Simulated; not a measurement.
SnO$_{2}$

Input file:

```
crystal:
  lattice:
    - [4.738, 0.0, 0.0]
    - [0.0, 4.738, 0.0]
    - [0.0, 0.0, 3.1865]
  atoms:
    - { symbol: Sn, position: [0.5, 0.5, 0.5] }
    - { symbol: Sn, position: [0.0, 0.0, 0.0] }
    - { symbol: O, position: [0.8071, 0.1929, 0.5] }
    - { symbol: O, position: [0.6929, 0.6929, 0.0] }
    - { symbol: O, position: [0.1929, 0.8071, 0.5] }
    - { symbol: O, position: [0.3071, 0.3071, 0.0] }
hamiltonian:
  xc: lda
  pseudopotentials: { kind: paw }
kpoints:
  mp_grid: { grid: [6, 6, 8] }
scf:
  occupations: { method: gaussian, width: 0.1 }
output:
  forces: true
  stress: true
  eigenvalues: true
  write_density: true
  write_potential: true
  elf: true
  volumetric_format: npy
```

Command:

```sh
dft run input.yaml --threads 2 --pin off --max-ram 5632MiB --backend cpu --events-out ev --progress --plain --runs-dir out
```

Below, planes, directions and counts refer to the conventional cell (a = 4.74 Å, b = 4.74 Å, c = 3.19 Å, α = 90.00°, β = 90.00°, γ = 90.00°).

Space group P4₂/mnm.

All numbers below come from an electronic-structure code, Kohn-Sham DFT of a periodic cell, LDA, built-in PAW.

Core electrons are frozen (PAW), and the valence fields are smoothed inside the atomic spheres.

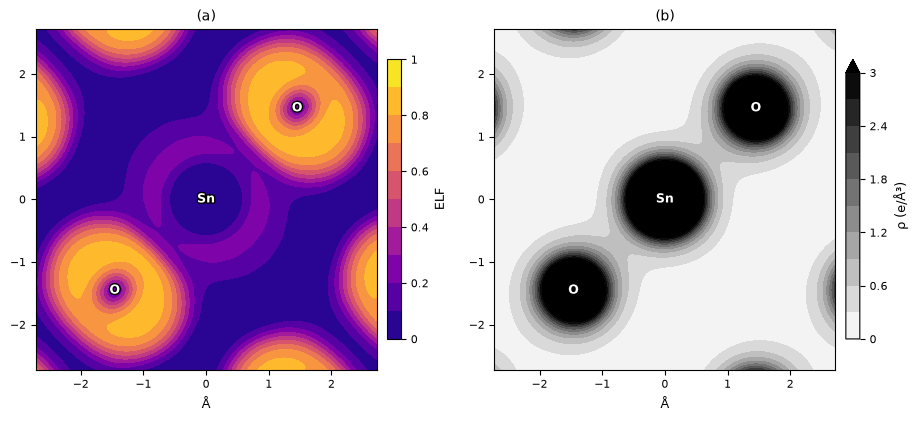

Figure 1. (a) electron localisation function; (b) valence pseudo-density on the (001) plane of the conventional cell.

**Read the bonding off the picture.**

- The plane passes through Sn and O nuclei.
- Sn–O (2.06 Å): ρ at the midpoint is about 0.67 e/Å³; the ELF peaks at about 0.80 in the valence shell of O, 0.6 Å from its nucleus, and is about 0.25 at the midpoint; no localised pair shows between them.
- Between the atoms the lowest density in this plane is 0.03 e/Å³.
- The ELF also peaks beside O, away from the bonds: lone-pair regions.

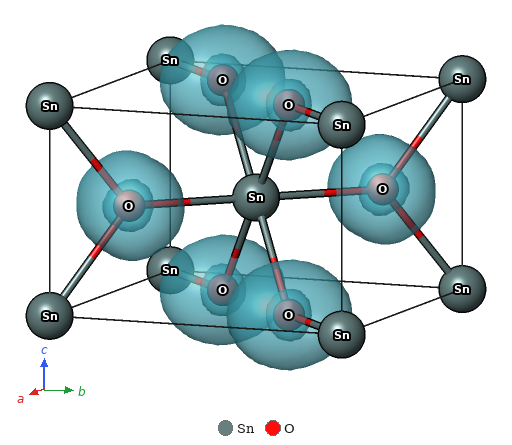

Figure 2. Isosurface of the electron localisation function at 0.7 (cyan), seen slightly off an axis. Only the valence region is drawn (cores and ρ < 0.01 e/Å³ removed). Sticks mark near contacts.

**What do the ELF domains correspond to?**

At this value the surface marks out four regions wrapped around O (the valence shell of each), counted in one cell of 6 atoms. Regions shared between cells count once. Along the contacts the grid gives the following. Sn–O (2.05 Å): the ELF peaks at about 0.80 in the valence shell of O, 0.6 Å from its nucleus, and is about 0.25 at the midpoint; no localised pair shows between them.

**Does the calculation give a band gap?**

It is gapped, with a Kohn–Sham gap of 1.1 eV on the k-point mesh (the band edges may lie off the mesh, which would make the gap smaller).

Run time: the LDA single point behind this (6 atoms in its input) took 8.6 s of wall time on 2 threads of Intel Xeon at 2.5 GHz (Skylake/Cascade Lake), with a peak memory of 0.41 GiB. The host was shared, and the program was a development build.
